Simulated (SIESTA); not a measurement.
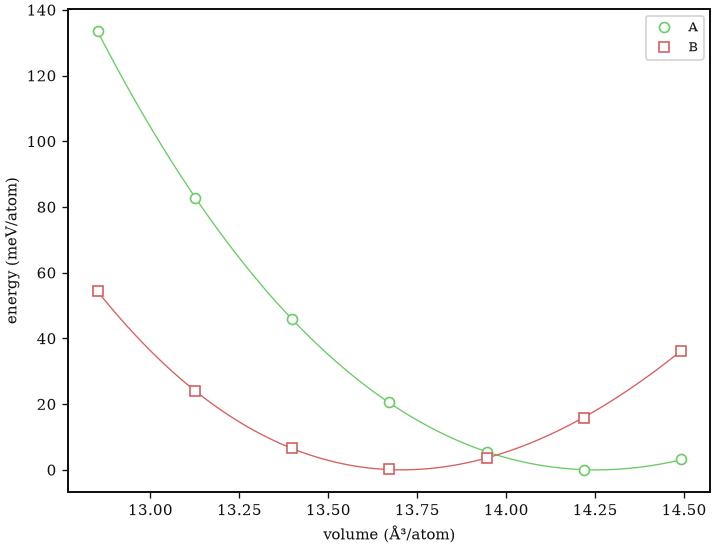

The figure compares two calculations of the energy against volume, each curve from its own zero. The first is for Rh, space group Fm-3m (No. 225).

The cell holds 1 atom.

How it was computed, with SIESTA 5.4.2: DFT in numerical atomic orbitals with pseudopotentials, no spin polarisation; energies at scaled volumes of the given cell, shape and fractions fixed, counted from the fit's minimum, third-order Birch-Murnaghan fit. Level: PBE.

k mesh 12×12×12; occupations Fermi–Dirac; smearing width 0.05 eV; potentials PseudoDojo 0.4 standard, converted to PSML, two zetas on semicore shells; program settings basis DZP, mesh cutoff 800 Ry.

In the second, the level changes from PBE to PBEsol.

Which of A and B is the second calculation, and what did the change do?

Answer. B. The equilibrium volume falls from 14.25 to 13.71 Å³/atom (−3.8 %) and the bulk modulus rises from 254 to 288 GPa (+13 %).

For both, limits of the calculation: mulliken charges mean little with such far-reaching orbitals.

V0 and the bulk modulus come from third-order Birch–Murnaghan fits.

Timing: 16 timed runs behind this took 31 s to 4.5 min of wall time each (median 39 s), on one thread of Arm Neoverse V1 or Intel Xeon Platinum 8488C (Sapphire Rapids). Of these: PBE single point (7 runs), 36 to 41 s each; PBE equation of state, 4.5 min. Each time covers all that its run computed. The hosts were shared, so the times are rough.
